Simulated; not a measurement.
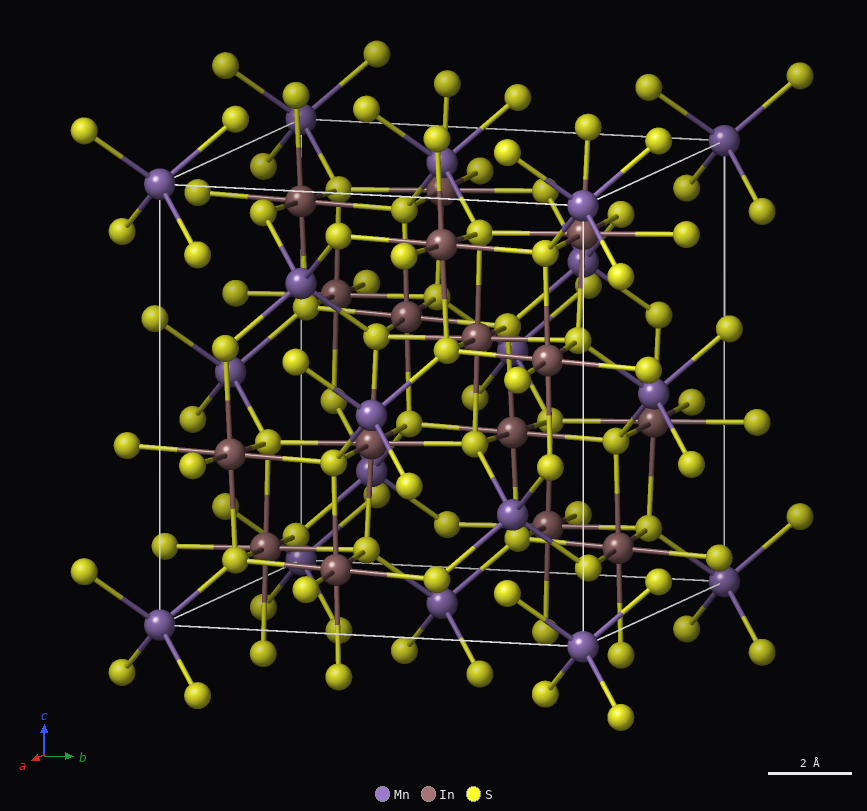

An orthographic ball-and-stick view of the structure, slightly off an axis. Thin lines show the conventional unit cell, with boundary atoms drawn in all their periodic places. Some neighbours outside the box are added.

The cell measures a = 10.807 Å, b = 10.807 Å, c = 10.807 Å, α = 90.00°, β = 90.00°, γ = 90.00°.

The composition is MnIn₂S₄.

### Which Bravais lattice does it have?

Face-centred cubic.

### Name the space group.

Fd-3m (No. 227), with Mn on 8a, In on 16d and S on 32e.

### Give the prototype.

Spinel.

The model is a structure as deposited in the Crystallography Open Database, scaled to 103.2 % of the listed volume; its atoms and cell weren't optimised. It went into a calculation with the program.

At this level of theory the cell isn't at rest (stretched, at -4 GPa), so its distances can differ from those at equilibrium, the more so the softer the solid.

Run time: the run behind this (14 atoms in its input) took 5.9 min (wall time) on 2 threads (processor not recorded). The program was a development build.
